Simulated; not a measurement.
# Al₁₇GeN₁₈ (cell with a defect): what the fields show

The calculation's input:

```
crystal:
  lattice:
    - [4.6953054387, -2.710835859, -5.0180193796]
    - [-4.6953054387, -2.710835859, -5.0180193796]
    - [0.0, 5.4216717179, -5.0180193796]
  atoms:
    - { symbol: Ge, position: [0.2780327949, 0.2780327949, 0.9446994615], spin: 0.2 }
    - { symbol: Al, position: [0.9446994615, 0.2780327949, 0.2780327949] }
    - { symbol: Al, position: [0.6113661282, 0.9446994615, 0.9446994615] }
    - { symbol: Al, position: [0.6113661282, 0.2780327949, 0.6113661282] }
    - { symbol: Al, position: [0.2780327949, 0.9446994615, 0.2780327949] }
    - { symbol: Al, position: [0.9446994615, 0.6113661282, 0.9446994615] }
    - { symbol: Al, position: [0.9446994615, 0.9446994615, 0.6113661282] }
    - { symbol: Al, position: [0.6113661282, 0.6113661282, 0.2780327949] }
    - { symbol: Al, position: [0.2780327949, 0.6113661282, 0.6113661282] }
    - { symbol: Al, position: [0.889143906, 0.2224772393, 0.889143906] }
    - { symbol: Al, position: [0.5558105727, 0.2224772393, 0.2224772393] }
    - { symbol: Al, position: [0.2224772393, 0.889143906, 0.889143906] }
    - { symbol: Al, position: [0.2224772393, 0.2224772393, 0.5558105727] }
    - { symbol: Al, position: [0.889143906, 0.889143906, 0.2224772393] }
    - { symbol: Al, position: [0.5558105727, 0.5558105727, 0.889143906] }
    - { symbol: Al, position: [0.5558105727, 0.889143906, 0.5558105727] }
    - { symbol: Al, position: [0.2224772393, 0.5558105727, 0.2224772393] }
    - { symbol: Al, position: [0.889143906, 0.5558105727, 0.5558105727] }
    - { symbol: "N", position: [0.150856094, 0.150856094, 0.8175227607], spin: 0.2 }
    - { symbol: "N", position: [0.8175227607, 0.150856094, 0.150856094] }
    - { symbol: "N", position: [0.4841894273, 0.8175227607, 0.8175227607] }
    - { symbol: "N", position: [0.4841894273, 0.150856094, 0.4841894273] }
    - { symbol: "N", position: [0.150856094, 0.8175227607, 0.150856094] }
    - { symbol: "N", position: [0.8175227607, 0.4841894273, 0.8175227607] }
    - { symbol: "N", position: [0.8175227607, 0.8175227607, 0.4841894273] }
    - { symbol: "N", position: [0.4841894273, 0.4841894273, 0.150856094] }
    - { symbol: "N", position: [0.150856094, 0.4841894273, 0.4841894273] }
    - { symbol: "N", position: [0.0953005385, 0.4286338718, 0.0953005385], spin: 0.2 }
    - { symbol: "N", position: [0.7619672051, 0.4286338718, 0.4286338718] }
    - { symbol: "N", position: [0.4286338718, 0.0953005385, 0.0953005385], spin: 0.2 }
    - { symbol: "N", position: [0.4286338718, 0.4286338718, 0.7619672051], spin: 0.2 }
    - { symbol: "N", position: [0.0953005385, 0.0953005385, 0.4286338718] }
    - { symbol: "N", position: [0.7619672051, 0.7619672051, 0.0953005385] }
    - { symbol: "N", position: [0.7619672051, 0.0953005385, 0.7619672051] }
    - { symbol: "N", position: [0.4286338718, 0.7619672051, 0.4286338718] }
    - { symbol: "N", position: [0.0953005385, 0.7619672051, 0.7619672051] }
  host:
    lattice:
      - [3.1302036258, 0.0, 0.0]
      - [-1.5651018129, 2.710835859, 0.0]
      - [0.0, 0.0, 5.0180193796]
    atoms:
      - { symbol: Al, position: [0.6666666667, 0.3333333333, 0.4992349487] }
      - { symbol: Al, position: [0.3333333333, 0.6666666667, 0.9992349487] }
      - { symbol: "N", position: [0.6666666667, 0.3333333333, 0.8807650513] }
      - { symbol: "N", position: [0.3333333333, 0.6666666667, 0.3807650513] }
basis:
  ecutwfc: 420
  xc_grid: 2
kpoints:
  mp_grid: { grid: [2, 2, 2], shift: [0.5, 0.5, 0.5] }
hamiltonian:
  xc: pbe
scf:
  occupations: { method: gaussian, width: 0.02 }
  lower_state_search: "off"
output:
  forces: true
  stress: false
  eigenvalues: true
  populations: true
  charged_corrections:
    defect_position: [0.27803279, 0.27803279, 0.94469946]
    epsilon: [[8.2882, 0.0, 0.0], [0.0, 8.2882, 0.0], [0.0, 0.0, 9.8362]]
  write_density: true
  write_potential: true
  elf: true
  volumetric_format: npy
magnetization:
  spin_polarized: true
relax:
  adjacent_minimum: "off"
  f_tol: 0.03
  max_steps: 40
```

Command:

```sh
dft run input.yaml --threads 8 --pin off --max-ram 16384MiB --backend cpu --events-out ev --progress --plain --runs-dir out
```

The fields are those of the run's last geometry, not of the input's.

The SCF solution may not be the lowest one; spin-polarised.

These are results of DFT PBE, scalar-relativistic, plane waves, PAW, not measurements.

In a PAW calculation such maps are meaningful between the atoms, not at the nuclei.

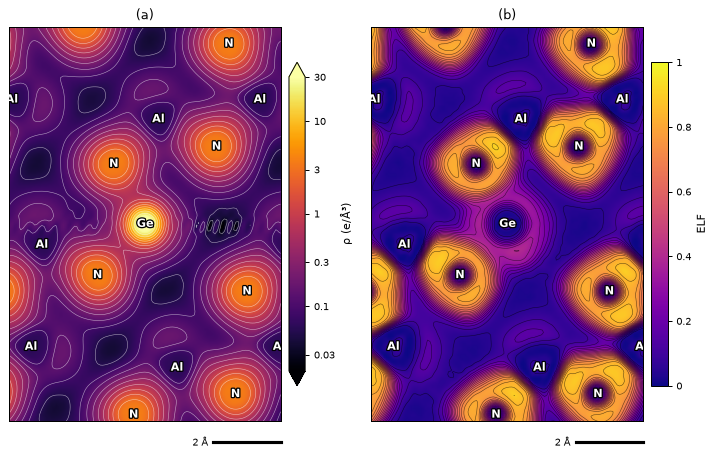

Figure 1. (a) valence electron density; (b) electron localisation function on the (011̄) plane of the calculation cell.

### What do the fields say about this system?

- The plane passes through Ge, Al and N nuclei.
- Al–N (1.91 Å): the density is about 0.66 e/Å³ at the midpoint; the ELF peaks at about 0.90 between the atoms, as expected for a polar covalent bond.
- Ge–N (2.01 Å): ρ is about 0.69 e/Å³ halfway; the ELF peaks at about 0.80 in the valence shell of N, 0.7 Å from its nucleus, and is about 0.50 at the midpoint.
- Al–N (1.93 Å): the density is about 0.64 e/Å³ at the midpoint; the ELF peaks at about 0.90 between the atoms; a polar covalent bond.
- Ge–N (2.08 Å): ρ is about 0.62 e/Å³ halfway; the ELF peaks at about 0.80 in the valence shell of N, 0.6 Å from its nucleus, and is about 0.45 at the midpoint.
- Between the atoms the lowest density in this plane is 0.01 e/Å³.

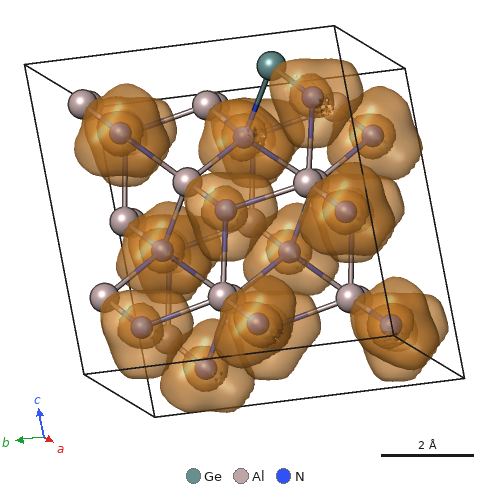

Figure 2. Isosurface of the electron localisation function at 0.75 (orange), seen at an oblique angle. Core shells and regions of very low density are left out. Sticks mark near contacts.

### Describe the localisation domains.

At this value the surface marks out 18 regions on N in which the atom's valence shell and bonds are merged, counted in one cell of 36 atoms. Any copies at cell faces, edges or corners count once. Profiles from the grid: Al–N (1.88 Å): the ELF peaks at about 0.90 between the atoms, as expected for a shared but strongly polarised pair.

Cost: the PBE relaxation behind this (36 atoms in its input) took 80 s (wall time) on 8 threads of Arm Neoverse V1, with a peak memory of 1.4 GiB. The machine was shared, so the time is rough. The program was a development build.
